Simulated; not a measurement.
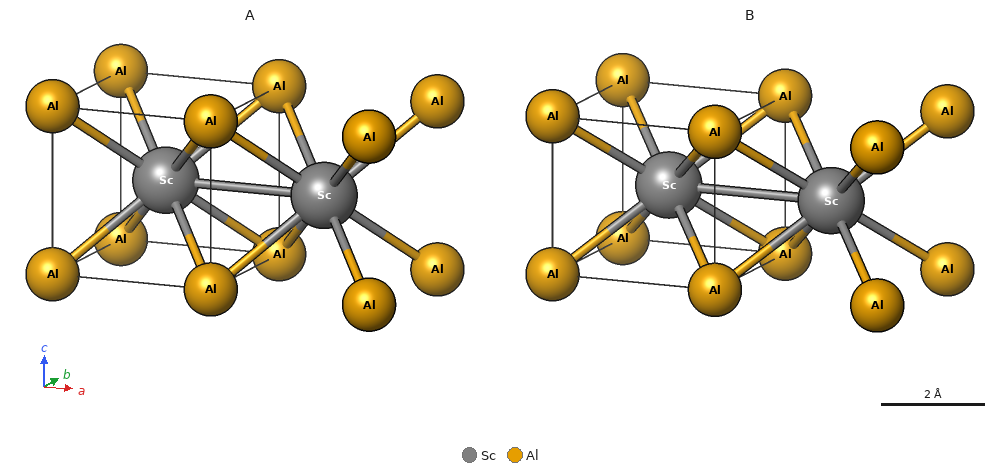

Two geometries of crystalline ScAl (set up in Pm-3m): one is the relaxed structure, the other was perturbed away from it. Style: ball-and-stick. Shown: the cell of the calculation, repeated 2 × 1 × 1 with one cell outlined, slightly off an axis.

All numbers below come from DFT PBE, scalar-relativistic, plane waves, PAW. (plane-wave cutoff 420 eV; k-point mesh 12 × 12 × 12; occupations gaussian; smearing width 0.1 eV; no spin polarisation)

Which one is perturbed?

Structure B is the perturbed one. Uniaxial strain along c, −6.0 %, is applied. The a and b axes and the atoms are relaxed. Cell: a = b 3.379 → 3.467 Å (+2.6 %), c 3.379 → 3.176 Å (−6.0 %). Volume −1.0 %. The atoms keep their places relative to the cell (all moves are under 0.005 Å). Near-neighbour distances before and after: Sc–Sc 3.379 → 3.176 to 3.467 Å, Al–Sc 2.926 → 2.921 Å. The space group (tolerance 0.01 Å) goes from Pm-3m (No. 221) to P4/mmm (No. 123). Energy change: +10.1 meV per atom. The pressure goes from 0.0 to 1.0 GPa. The principal stresses (compression positive) are 3.1 GPa along c and none across it. Both are metals.

Wall-clock times with 2 atoms in the input, where recorded: PBE single point, 1.9 s; PBE cell relaxation, 20 s. They ran on one thread (processor not recorded). This isn't a like-for-like benchmark. The program was a development build.
